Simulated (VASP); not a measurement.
**Run report: Ta, density-of-states run**

The run: density-of-states run of Ta (Im-3m, 1 atom in the cell). Method and program: Kohn-Sham DFT of a periodic cell, revPBE, VASP PAW PBE potentials, minimal, no spin polarisation (VASP 6.6.1).

The structure derives from an entry of the Crystallography Open Database.

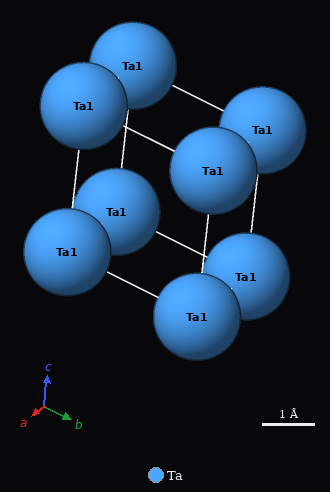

**Figure 1.** The structure (spheres-only view of the cell of the calculation, seen slightly off an axis; atoms are numbered from 1 in the order of the input).

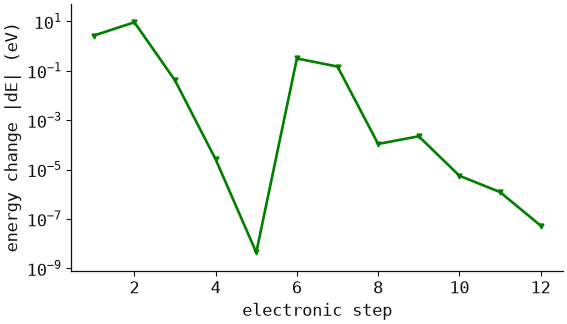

**Figure 2.** Convergence of the self-consistent field: energy change |dE| against the electronic step. It takes 12 electronic steps. The density is held fixed in the first few steps, and dE rises again when its update begins.

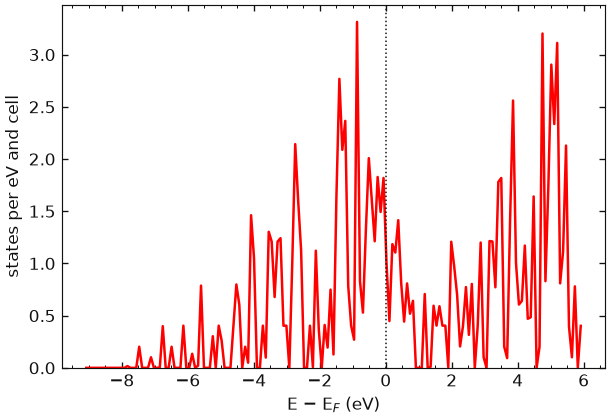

**Figure 3.** Density of states from the levels on the mesh of the run, whose fine structure reflects that mesh, with energies from the Fermi level of the run. At the top of the window the curve may fall because the computed bands end.

The input and output of the run follow.

### INCAR
```
ENCUT = 500.000000
SIGMA = 0.010000
EDIFF = 1.00e-06
ALGO = Normal
GGA = RE
PREC = Accurate
ISIF = 2
ISMEAR = 0
LMAXMIX = 4
LORBIT = 11
NBANDS = 8
NELM = 60
LASPH = .TRUE.
LCHARG = .FALSE.
LWAVE = .FALSE.
LREAL = .FALSE.
```

### KPOINTS
```
KPOINTS created by Atomic Simulation Environment
0
Gamma
11 11 11
0 0 0
```

### POSCAR
```
Ta
 1.0000000000000000
    -1.6512800000000001    1.6512800000000001    1.6512800000000001
     1.6512800000000001   -1.6512800000000001    1.6512800000000001
     1.6512800000000001    1.6512800000000001   -1.6512800000000001
 Ta 
   1
Cartesian
  0.0000000000000000  0.0000000000000000  0.0000000000000000
```

Launched with:
```bash
python run.py
```

### OSZICAR
```
N       E                     dE             d eps       ncg     rms          rms(c)
DAV:   1    -0.266853598105E+01   -0.26685E+01   -0.18940E+03   936   0.435E+02
DAV:   2    -0.118833170933E+02   -0.92148E+01   -0.87253E+01  1344   0.615E+01
DAV:   3    -0.119238280010E+02   -0.40511E-01   -0.40511E-01   952   0.547E+00
DAV:   4    -0.119238537328E+02   -0.25732E-04   -0.25732E-04  1448   0.112E-01
DAV:   5    -0.119238537372E+02   -0.43549E-08   -0.46732E-08   944   0.109E-03    0.132E+01
DAV:   6    -0.116086759449E+02    0.31518E+00   -0.19037E-01  1136   0.249E+00    0.666E+00
DAV:   7    -0.114606022883E+02    0.14807E+00   -0.29672E-01  1136   0.300E+00    0.482E-01
DAV:   8    -0.114604936026E+02    0.10869E-03   -0.12526E-03  1272   0.293E-01    0.149E-01
DAV:   9    -0.114602718056E+02    0.22180E-03   -0.38388E-04  1112   0.101E-01    0.430E-02
DAV:  10    -0.114602662043E+02    0.56012E-05   -0.14508E-05  1256   0.251E-02    0.119E-02
DAV:  11    -0.114602649833E+02    0.12211E-05   -0.45958E-07   768   0.536E-03    0.689E-04
DAV:  12    -0.114602650366E+02   -0.53368E-07   -0.14176E-08   640   0.863E-04
   1 F= -.11460265E+02 E0= -.11460251E+02  d E =-.281282E-04
```

### Summary

| quantity | value |
| --- | --- |
| outcome | converged |
| space group (tolerance 0.01 Å) | Im-3m (229) |
| electrons treated | 5 |
| free energy | −11.4603 eV |
| Fermi energy of the self-consistent step | 5.778 eV |
| gap on the k-point mesh | none (metallic) |
| pressure | 2.44 GPa |
| largest force (length of the vector) | under 0.001 eV/Å |
| hardware | 1 thread of Intel Xeon (Sapphire Rapids), 176 GiB of memory available, shared host |
| wall time | 17 s |
| peak memory | 0.14 GiB |

Settings noted for this run: ISMEAR set to 0; SIGMA set to 0.01; LMAXMIX set to 4. Spin–orbit coupling is left out, which matters for Ta.
